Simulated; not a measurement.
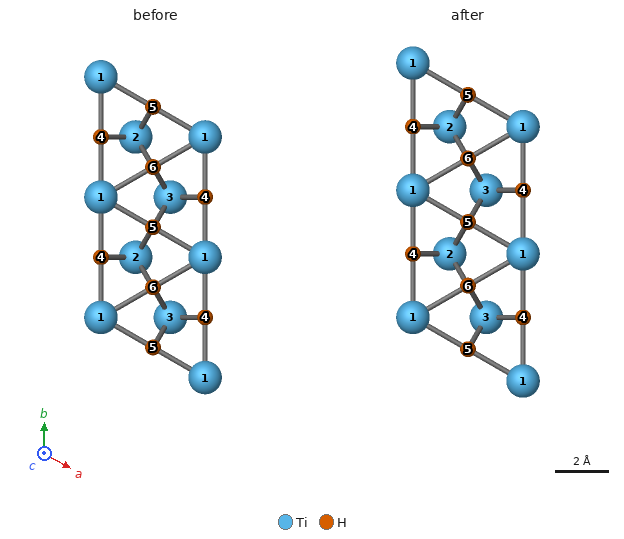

The structure of solid TiH (set up in P6/mmm) (coarse preliminary run) before (left) and after (right) a relaxation, at one scale.

The picture is a ball-and-stick view of the cell of the calculation, repeated 1 × 2 × 1 with one cell outlined, seen along the c axis.

Case: 3 H put on empty site 1 of 1 host cells, relaxed.

Theory: DFT r2SCAN, scalar-relativistic, plane waves, PAW. Settings: plane-wave cutoff 500 eV; k-point mesh 6 × 6 × 6; occupations gaussian; smearing width 0.1 eV; no spin polarisation; cell and atoms relaxed; force threshold 0.0325 eV/Å; at most 70 steps.

Q: What changed between the two?

A: The energy falls by 53.6 meV per atom in 3 accepted moves (4 points after the start). All forces vanish by symmetry, so only the cell relaxes. Pressure: 15.14 GPa at the start and 0.03 GPa at the end. The SCF was repeated once at an unchanged geometry on a basis and grid sized afresh for the cell, which shifted the energy by 0.8 meV per atom at most. No atom moves by more than 0.005 Å relative to the cell. Cell: a = b 4.568 → 4.828 Å (+5.7 %), c 2.824 → 2.780 Å (−1.6 %). Volume +10.0 %. Near-neighbour distances that change, for instance: Ti2–Ti3 2.637 → 2.788 Å, Ti1–H4 2.284 → 2.414 Å, Ti1–Ti2 2.991 → 3.115 Å, Ti1–Ti1 2.824 → 2.780 Å. Bond angles that change, for instance: Ti2–H6–Ti3 86.1° → 90.2°, Ti2–H6–Ti2 93.9° → 89.8°. The space group stays P6/mmm (No. 191). Cost: 15 s on 2 threads of Arm Neoverse V2, with other jobs on the host, peak memory 0.49 GiB.

Limits of the set-up: the k-point mesh may be coarse for a cell with partly filled bands.
